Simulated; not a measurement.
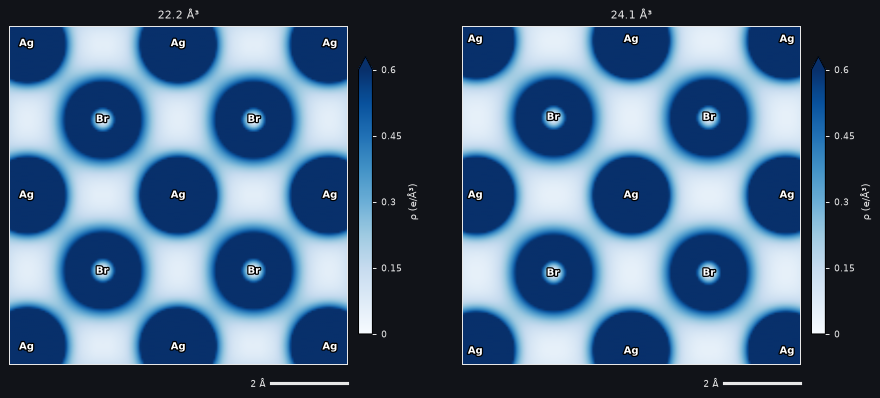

AgBr. The valence pseudo-density of cells scaled evenly to different volumes (given per atom above each panel), on the (101) plane of each (indices in the axes of the cell below), at one length scale and on one colour scale.

All numbers below come from an electronic-structure code, Kohn-Sham DFT of a periodic cell, PBE with D3(BJ), built-in PAW.

The largest cell:

```yaml
crystal:
  lattice:
    - [0.00000, 2.88916, 2.88916]
    - [2.88916, 0.00000, 2.88916]
    - [2.88916, 2.88916, 0.00000]
  atoms:
    - { symbol: Ag, position: [0.00000, 0.00000, 0.00000] }
    - { symbol: Br, position: [0.50000, 0.50000, 0.50000] }
```

| volume (Å³/atom) | Ag–Br contact in the plane (Å) | ρ at its midpoint (e/Å³) | pressure (GPa) | gap on the mesh (eV) | 
| --- | --- | --- | --- | --- |
| 22.22 | 2.812 | 0.255 | 3.1 | 0.67 | 
| 22.70 | 2.831 | ? | ? | ? | 
| 24.12 | 2.889 | 0.220 | −1.1 | 0.68 | 

What values belong in the row with question marks?

Over the known rows ln ρ falls by 1.92 per Å of Ag–Br distance (the line through the two), which gives 0.246 e/Å³ at 2.831 Å; the calculation gives 0.245 e/Å³. For the pressure, a straight line in volume between the neighbouring rows gives 2.0 GPa; the calculation gives 1.9. For the gap on the mesh, a straight line in volume between the neighbouring rows gives 0.67 eV; the calculation gives 0.67.

Timing: 3 timed runs behind this (PBE+D3(BJ) single point; inputs of 2 atoms) needed 1.1 s of wall time each, on 2 threads of Arm Neoverse V1. Launch command: `dft run input.yaml --threads 2 --pin off --max-ram 5120MiB --backend cpu --events-out ev --progress --plain --runs-dir out`. The hosts were shared, so the times are rough. The program was a development build.
